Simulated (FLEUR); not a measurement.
# A series of single points on In

System: In (3 atoms in the cell).
Method: Kohn-Sham DFT of a periodic cell, LDA, all-electron, no spin polarisation (FLEUR MaX-R8.1 (later development tree)).

The 5 runs differ only in the geometry, by an even scaling of the cell at fixed fractional positions. The structure derives from a Materials Project entry.

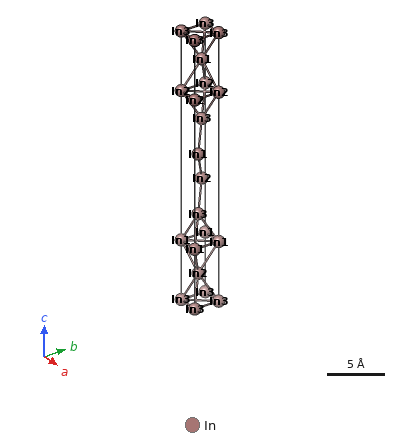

Figure 1. The structure of run 3 (ball-and-stick view of the cell 3 times as large as that of the calculation, set on its symmetry axes, seen slightly off an axis; atoms are numbered from 1 in the order of the input). An atom can appear more than once, as a periodic image.

### Input of run 3
```
<?xml version="1.0" encoding="UTF-8" standalone="no"?>
<fleurInput fleurInputVersion="0.39">
   <comment>
      In                                                                                                  
   </comment>
   <calculationSetup>
      <cutoffs Kmax="4.1" Gmax="12.7" GmaxXC="12.7" numbands="0"/>
      <scfLoop itmax="60" minDistance="0.00001" maxIterBroyd="15" imix="Anderson" alpha="0.05" precondParam="0.0" spinf="2.0" sdNocoIR="T"/>
      <coreElectrons ctail="T" frcor="F" kcrel="0" coretail_lmax="0"/>
      <xcFunctional name="vwn" relativisticCorrections="F"/>
      <magnetism jspins="1"/>
      <soc l_soc="F" theta="0.0" phi="0.0" spav="F"/>
      <expertModes spex="0" secvar="F"/>
      <geometryOptimization l_f="F" forcealpha="1.0" forcemix="BFGS" epsdisp="0.00001" epsforce="0.00001"/>
      <ldaU l_linMix="F" mixParam="0.05" spinf="1.0"/>
   </calculationSetup>
   <cell>
      <bzIntegration valenceElectrons="63.0" mode="hist" fermiSmearingEnergy="0.00183747">
         <kPointListSelection listName="default-1"/>
         <!-- k-points included here -->
         <xi:include xmlns:xi="http://www.w3.org/2001/XInclude" href="kpts.xml"> </xi:include>
      </bzIntegration>
      <!-- symmetry operations included here -->
      <xi:include xmlns:xi="http://www.w3.org/2001/XInclude" href="sym.xml"> </xi:include>
      <bulkLattice scale="1.0">
         <bravaisMatrix>
            <row-1>    3.1551563109229988     1.8216303454223248    15.5098577202194203</row-1>
            <row-2>   -3.1551563109229988     1.8216303454223248    15.5098577202194203</row-2>
            <row-3>    0.0000000000000000    -3.6432606908446497    15.5098577202194203</row-3>
         </bravaisMatrix>
      </bulkLattice>
   </cell>
   <atomSpecies>
      <species name="Indium (In)" element="In" atomicNumber="49">
         <mtSphere radius="2.66" gridPoints="879" logIncrement="0.015"/>
         <atomicCutoffs lmax="10" lnonsphr="10"/>
         <electronConfig flipSpins="F">
            <coreConfig>(1s1/2) (2s1/2) (2p1/2) (2p3/2) (3s1/2) (3p1/2) (3p3/2) (3d3/2) (3d5/2)</coreConfig>
            <valenceConfig>(4s1/2) (4p1/2) (4p3/2) (5s1/2) (4d3/2) (4d5/2) (5p1/2) (5p3/2)</valenceConfig>
            <stateOccupation state="(5p1/2)" spinUp="0.166667" spinDown="0.166667"/>
            <stateOccupation state="(5p3/2)" spinUp="0.333333" spinDown="0.333333"/>
         </electronConfig>
         <energyParameters s="5" p="5" d="4" f="4"/>
         <lo type="SCLO" l="0" n="4" eDeriv="0"/>
         <lo type="SCLO" l="1" n="4" eDeriv="0"/>
         <lo type="SCLO" l="1" n="4" eDeriv="1"/>
         <lo type="SCLO" l="2" n="4" eDeriv="2"/>
         <lo type="SCLO" l="3" n="4" eDeriv="2"/>
      </species>
   </atomSpecies>
   <atomGroups>
      <atomGroup species="Indium (In)">
         <relPos label="                   1">.2219877600 .2219877600 .2219877600</relPos>
         <relPos label="                   2">-.2219877600 -.2219877600 -.2219877600</relPos>
         <force calculate="T" relaxXYZ="TTT"/>
      </atomGroup>
      <atomGroup species="Indium (In)">
         <relPos label="                   3">.0000000000 .0000000000 .0000000000</relPos>
         <force calculate="T" relaxXYZ="TTT"/>
      </atomGroup>
   </atomGroups>
   <output dos="F" band="F" slice="F">
      <checks vchk="F" cdinf="F"/>
      <bandDOS minEnergy="-.5*Htr" maxEnergy="0.5*Htr" sigma="0.015" storeEVData="T"/>
      <vacuumDOS vacdos="F" integ="F" star="F" nstars="0" locx1="0.0" locy1="0.0" locx2="0.0" locy2="0.0" nstm="0" tworkf="0.0"/>
      <unfoldingBand unfoldBand="F" supercellX="1" supercellY="1" supercellZ="1"/>
      <plotting iplot="0" polar="F">
         <plot TwoD="T" vec1="  1.0  0.0  0.0" vec2="  0.0  1.0  0.0" vec3="  0.0  0.0  1.0" zero="  0.0  0.0  0.0" file="plot"/>
      </plotting>
      <chargeDensitySlicing numkpt="0" minEigenval="0.0" maxEigenval="0.0" nnne="0" pallst="F"/>
      <specialOutput eonly="F"/>
      <moessbauerParams electricFieldGradient="T" isomerShift="T" coreHyperfine="T" valenceHyperfine="T"/>
      <magneticCircularDichroism mcd="F" energyLo="-10.0" energyUp="0.0"/>
   </output>
  <!-- We include the file relax.xml here to enable relaxations (see documentation) -->
  <xi:include xmlns:xi="http://www.w3.org/2001/XInclude" href="relax.xml"> <xi:fallback/> </xi:include>
</fleurInput>
```

Lattice vectors (Å) and fractional positions of run 3:
```
   1.669637    0.963965    8.207463
  -1.669637    0.963965    8.207463
   0.000000   -1.927931    8.207463
In  0.221988  0.221988  0.221988
In  0.778012  0.778012  0.778012
In  0.000000  0.000000  0.000000
```

Run 4 has the same physical settings and fractional positions; its lattice vectors (Å) are:
```
   1.691608    0.976650    8.315469
  -1.691608    0.976650    8.315469
   0.000000   -1.953301    8.315469
```

### Results, with one run withheld

```tsv
run	volume per atom (Å³)	free energy per atom, from the lowest run given (meV)
1	24.834	0.00
2	25.363	2.32
3	26.419	15.36
4	27.476	?
5	28.005	51.18
```

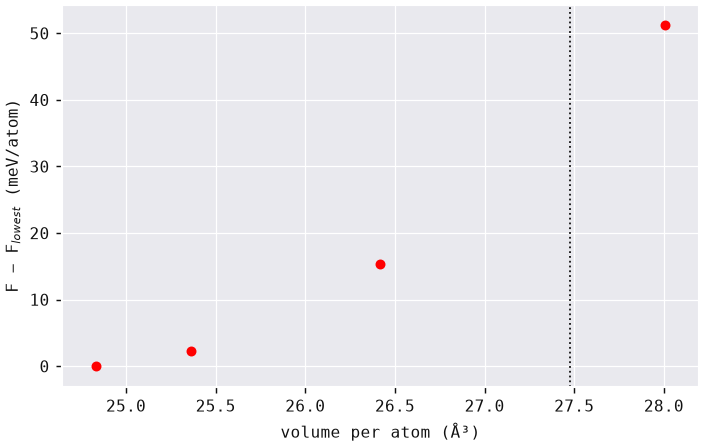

Figure 2. Free energy per atom of the runs given; the dotted line marks run 4.

What should run 4 give?

A quadratic polynomial in V^(−2/3) (the Birch–Murnaghan form), fitted to the 4 runs given, misses them by at most 0.07 meV per atom. With x = V^(−2/3) − 0.11362 Å⁻², it reads F = 10.522 − 4916.5 x + 5.6515e+05 x² (meV per atom). At run 4 it gives 37.33 meV per atom, and the run itself gives 37.43. The fit has no minimum inside this range.

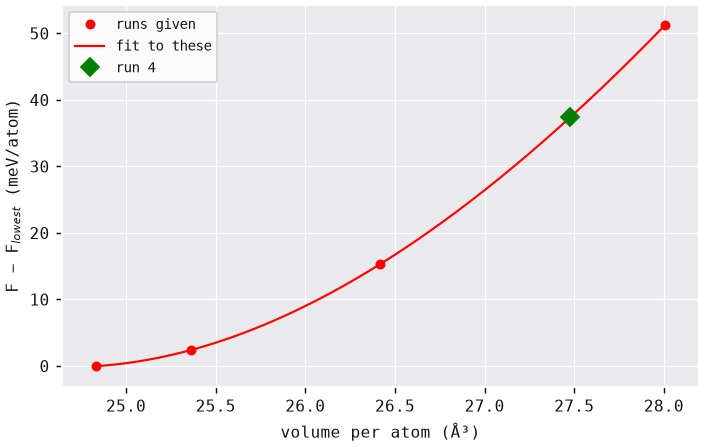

Figure 3. The fit and the withheld run.

### Output (run 4)
```
Welcome to FLEUR        (www.flapw.de)
      MaX-Release 8.1          (www.max-centre.eu)

 ========== k-point set info ==========
 Selected k-point list: default-1
 k-point list type: mesh
 9 x 9 x 9
 Number of k points: 85

 ------------Calculation Setup---------------------------
 Number of MPI-tasks      :            1
 Number of PE/node        :            1
 Number of OMP-threads    :            1
 Most efficient MPI parallelization for:
           1           5          17          85
 Additional eigenvalue parallelization possible
 Number of basis functions:          765
 Approximate size of matrices (H+S) per k-point:         0.009 GB
 --------------------------------------------------------

 Iteration:     1   Distance:       4.15407473 me/bohr^3

 Iteration:     2   Distance:       3.84541172 me/bohr^3

 Iteration:     3   Distance:       1.71012112 me/bohr^3

 Iteration:     4   Distance:       0.45046288 me/bohr^3

 Iteration:     5   Distance:       0.19625316 me/bohr^3

 Iteration:     6   Distance:       0.12147563 me/bohr^3

 Iteration:     7   Distance:       0.03220662 me/bohr^3

 Iteration:     8   Distance:       0.02658606 me/bohr^3

 Iteration:     9   Distance:       0.00750955 me/bohr^3

 Iteration:    10   Distance:       0.00065435 me/bohr^3

 Iteration:    11   Distance:       0.00049402 me/bohr^3

 Iteration:    12   Distance:       0.00012396 me/bohr^3

 Iteration:    13   Distance:       0.00001352 me/bohr^3

 Iteration:    14   Distance:       0.00000772 me/bohr^3

 ********************************************************************
 Run finished successfully
 Stop message:
   all done
 ********************************************************************
```

Wall-clock times with 3 atoms in the input: LDA equation of state (4 runs), 4.8 to 5.8 min each; LDA band structure, 5.7 min. They ran on one thread of Arm Neoverse V2. Launch command of the longest: `inpgen -f crystal.txt -profile fastHighL; fleur_MPI`. This isn't a like-for-like benchmark. The hosts were shared with other jobs.
